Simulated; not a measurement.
MnSi$_{31}$ (cell with a defect)

```
CELL_PARAMETERS angstrom
-5.43383 5.43383 5.43383
5.43383 -5.43383 5.43383
5.43383 5.43383 -5.43383
ATOMIC_POSITIONS crystal
Mn 0.25000 0.50000 0.00000
Si 0.25000 0.75003 0.74979
Si 0.25000 0.00000 0.50000
Si 0.50003 0.24979 0.00000
Si 0.25000 0.24979 0.25003
Si 0.50003 0.50000 0.74979
Si 0.50021 0.75021 0.50024
Si 0.75000 0.00000 0.00000
Si 0.50021 0.00024 0.25021
Si 0.74976 0.24997 0.74997
Si 0.75000 0.50000 0.50000
Si 0.99979 0.75003 0.00000
Si 0.75024 0.75021 0.25021
Si 0.99997 0.99976 0.74997
Si 0.99997 0.24997 0.49976
Si 0.99979 0.50000 0.25003
Si 0.99947 0.24947 0.74947
Si 0.99992 0.50000 0.50037
Si 0.00045 0.75008 0.25008
Si 0.25000 0.00037 0.74992
Si 0.99992 0.00037 0.00000
Si 0.25000 0.24992 0.50037
Si 0.25000 0.50000 0.25053
Si 0.50008 0.75008 0.75045
Si 0.25000 0.75053 0.00000
Si 0.49955 0.99963 0.49963
Si 0.50008 0.25045 0.25008
Si 0.75037 0.50000 0.74992
Si 0.50053 0.50000 0.00000
Si 0.74963 0.74955 0.49963
Si 0.74963 0.99963 0.24955
Si 0.75037 0.24992 0.00000
```

Spin-polarised.

All numbers below come from DFT PBEsol, scalar-relativistic, plane waves, PAW.

Core electrons are frozen (PAW), and the valence fields are smoothed inside the atomic spheres.

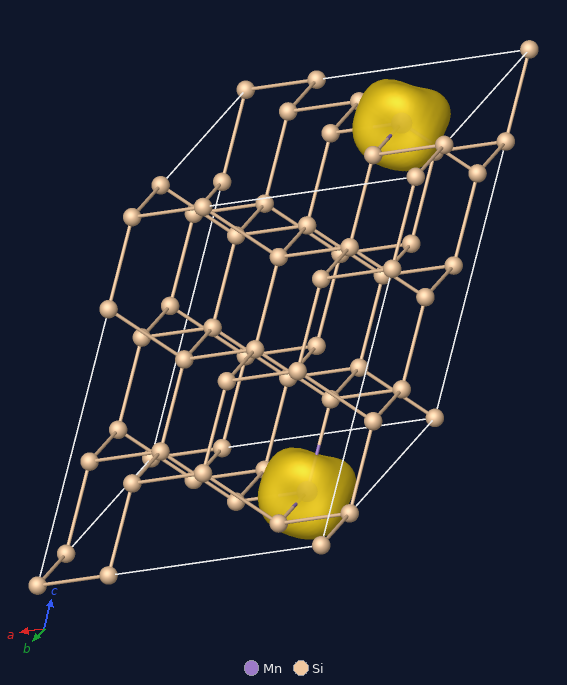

Figure 1. Isosurfaces of the spin density at +0.06 (yellow) and −0.06 e/Å³ (cyan), seen at an oblique angle. Sticks mark near contacts.

Question: Which atoms carry the moments, and with what signs?

Answer: The largest spin moments sit on Mn: +2.7 μB in one cell of 32 atoms, with smaller moments on other sites: Si (up to −0.05 μB): a single local moment. The cell of the calculation (32 atoms) carries 3.0 μB of net spin moment.

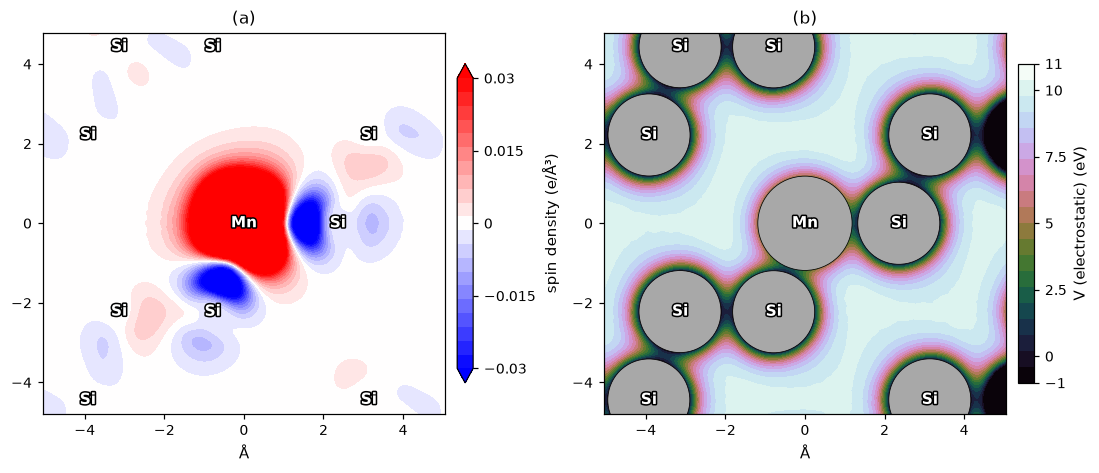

Figure 2. (a) magnetisation density (up minus down); (b) electrostatic potential energy of an electron on the (11̄0) plane of the calculation cell. Grey discs cover the atomic cores in the potential map.

Question: Interpret the plot.

Answer:
- Atoms in the plane: Mn and Si.
- Outside the cores the potential energy rises away from the atoms and is highest about 2.2 Å from the nearest atoms; its zero is arbitrary.

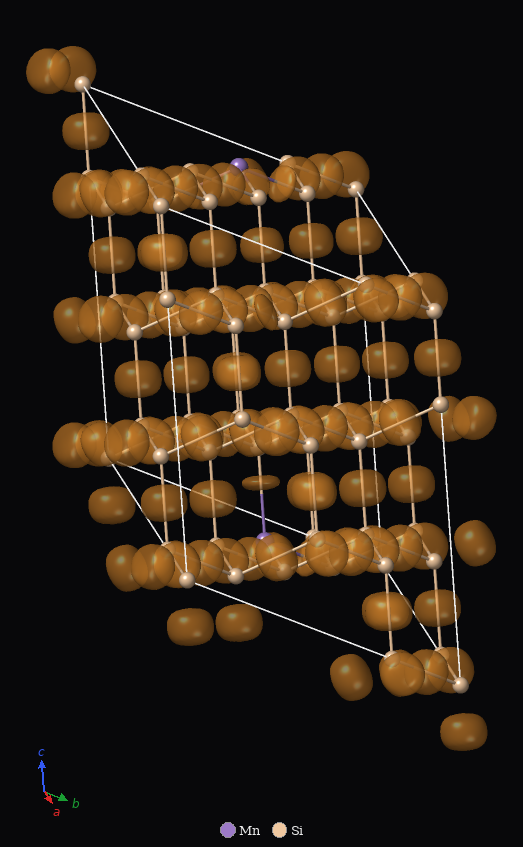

Figure 3. Isosurface of the ELF at 0.85 (orange), seen slightly off an axis. Core shells and regions of very low density are left out. Sticks mark near contacts.

Question: Identify the bonds, lone pairs and shells in this picture.

Answer: At this value the surface marks out 60 regions between bonded Si–Si atoms and four lobes of the valence shell of Si pointing towards Mn (polar bonds), counted in one cell of 32 atoms. Any copies at cell faces, edges or corners count once. Along the contacts the grid gives the following. Si–Si (2.35 Å): the ELF peaks at about 0.95 between the atoms. Mn–Si (2.36 Å): the ELF peaks at about 0.90 in the valence shell of Si, 0.9 Å from its nucleus, and is about 0.75 at the midpoint.

Question: Does the calculation give a band gap?

Answer: It is gapless in this calculation (a metal or semimetal).

A run of the PBEsol relaxation behind this (32 atoms in its input) needed 60 s on 4 threads of Arm Neoverse V2, with a peak memory of 1.7 GiB. Launch command: `dft run input.yaml --threads 4 --pin off --max-ram 6144MiB --backend cpu --events-out ev --progress --plain --runs-dir out`. The host was shared with other jobs. The program was a development build.
